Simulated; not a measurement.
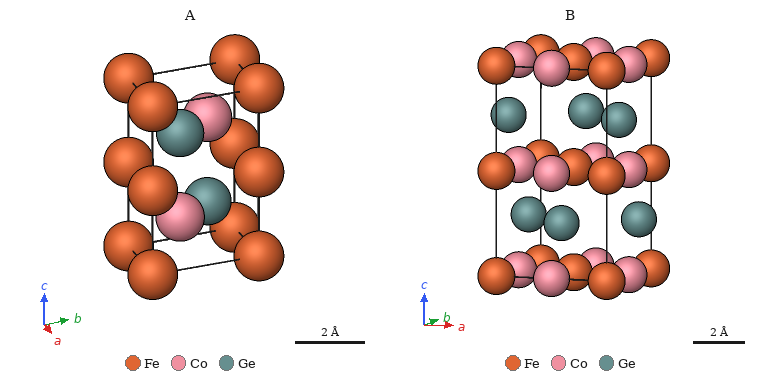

Two structures of FeCoGe, each relaxed to rest (conventional cells in solid outline, small ones repeated, not to one scale). Method: DFT PBE, scalar-relativistic, plane waves, PAW, with collinear spins.

Characterise the two forms.

Answer. A: ZrBeSi type, P6_3/mmc. B: 12 atoms a cell on a base-centred orthorhombic lattice, Cmcm.

Which form lies lower?

Answer. A is lower, by 507 meV/atom at this level of theory (energies at zero smearing). Volumes: A 12.1, B 15.3 Å³/atom.

One or both may be structure types tried for this composition rather than known phases.

Cost: of two timed runs behind this, the shorter took 2.5 min of wall time and the longer 5.4 min, on 1 to 4 threads of Arm Neoverse V1 or Intel Xeon at 2.7 GHz. Shared hosts; development build.
